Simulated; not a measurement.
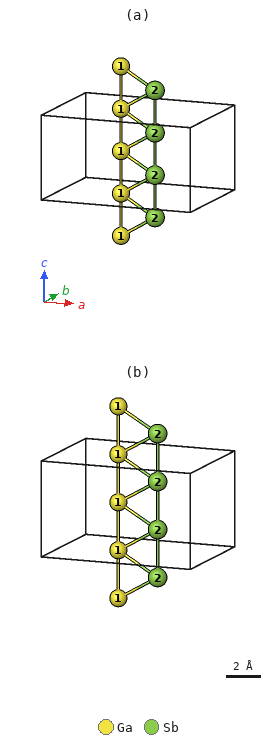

The structure of a wire of composition GaSb before (top) and after (bottom) a relaxation, at one scale.

A ball-and-stick model of the 2 repeat of the cell, with the vacuum cut short, seen slightly off an axis.

Case: strip chain of atoms.

Computed with DFT PBE, scalar-relativistic, plane waves, PAW. Settings: plane-wave cutoff 420 eV; k-point mesh 1 × 1 × 25; occupations gaussian; smearing width 0.05 eV; collinear spin; cell relaxed at fixed a, b, alpha, beta, gamma; force threshold 0.01 eV/Å; at most 45 steps.

> What changed between the two?

Over 5 accepted moves (7 points after the start) the energy falls by 1.075 eV per cell of the calculation. The largest force component goes from 3.4 to 0.00032 eV/Å. The SCF was repeated twice at an unchanged geometry on a basis and grid sized afresh for the cell, which shifted the energy by 3.3 meV per cell of the calculation at most. The largest moves relative to the structure's centre, 0.17 Å, are those of Ga1 and Sb2. By element the largest moves are Ga 0.17 Å, Sb 0.17 Å. Along the periodic axis the drawn cell goes c 5.134 → 5.813 Å (+13.2 %). Some distances before and after: Ga1–Sb2 2.529 → 2.902 Å, Sb2–Sb2 2.567 → 2.906 Å, Ga1–Ga1 2.567 → 2.906 Å. The program noted that the starting moments weren't kept. The run may lie on a higher electronic state than the lowest, so the end point isn't shown to be the ground-state structure.

Limits of the set-up: the k-point mesh may be coarse for a cell with partly filled bands.

Time and hardware: a run of the PBE cell relaxation behind this (2 atoms in its input) needed 49 s of wall time on 2 threads of AMD EPYC 9R45 (Zen 5). Launch command: `dft run input.yaml --threads 2 --pin off --max-ram 5120MiB --backend cpu --events-out ev --progress --plain --runs-dir out`. The host was shared with other jobs. The program was a development build.
